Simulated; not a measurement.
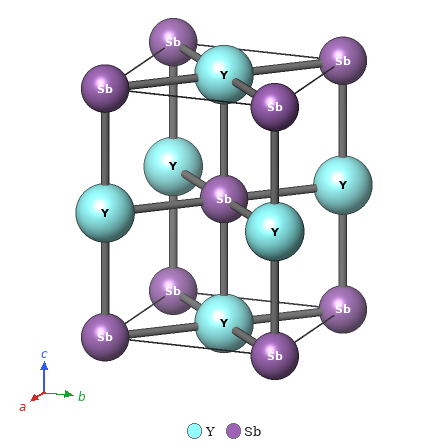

System: YSb, space group Fm-3m (No. 225). The picture shows the cell.

The given structure:
```xyz
4
Lattice="3.1022 3.1022 0.0000 -3.1022 3.1022 0.0000 0.0000 0.0000 6.2043" Properties=species:S:1:pos:R:3 pbc="T T T"
Y     0.0000    3.1022    0.0000
Y     0.0000    0.0000    3.1022
Sb    0.0000    0.0000    0.0000
Sb    0.0000    3.1022    3.1022
```

How it was computed, with an electronic-structure code: energy, stress and cell of a relaxed crystal along a series of strains, atoms and what the cell freedom names relaxed within the symmetry; plane waves with PAW datasets, Γ-centred k mesh; energies extrapolated to zero smearing. Level: PBE, no spin polarisation.

wave cutoff 420 eV; k mesh 10×10×8; occupations Gaussian; smearing width 0.1 eV; strain kind isotropic; cell freedom cell held, all vectors scaled.

What does the calculation give for the energy change against strain? The strain takes the values −6, −4, −2, 0, 2, 4, 6 %.

The energy rises on both sides of the starting structure, which is therefore the lowest of these points. The energy change is 219 meV/atom at strain −6 % and 151 meV/atom at 6 %; the lowest computed point is at strain 0 % (0 meV/atom). The solid is metallic at every point.

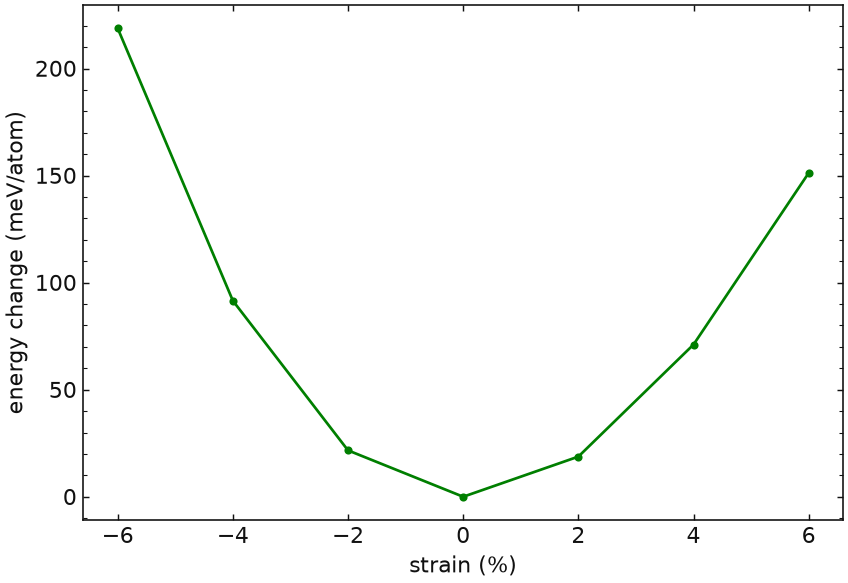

Time and hardware: 7 timed runs behind this (PBE single point; inputs of 4 atoms) took 8.8 to 20 s of wall time each (median 17 s), on one thread (processor not recorded). The program was a development build.
